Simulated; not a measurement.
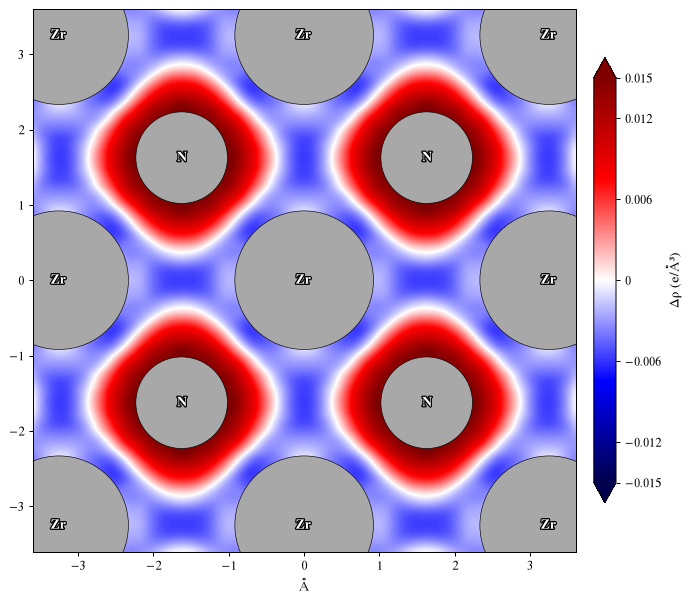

ZrN. Difference of the valence pseudo-densities of two functionals at the same geometry, on the (101) plane of the calculation cell: r2SCAN less RPBE.

Both computed with an electronic-structure code (plane waves, PAW), on the same k-point mesh. Grey discs cover the atomic cores.

```
Zr N
1.0
     0.00000    2.30000    2.30000
     2.30000    0.00000    2.30000
     2.30000    2.30000    0.00000
Zr N
1 1
Direct
  0.50000 0.50000 0.50000
  0.00000 0.00000 0.00000
```

### Where does the change of functional move the electrons?

Against RPBE, r2SCAN gives more density around N (+0.013 e/Å³ on average at 0.8 Å from the nucleus).

Timing: of two timed runs behind this (inputs of 2 atoms), the shorter took 1.4 s of wall time and the longer 2.9 s, on 2 threads of Arm Neoverse V1. The hosts were shared, and the program was a development build.
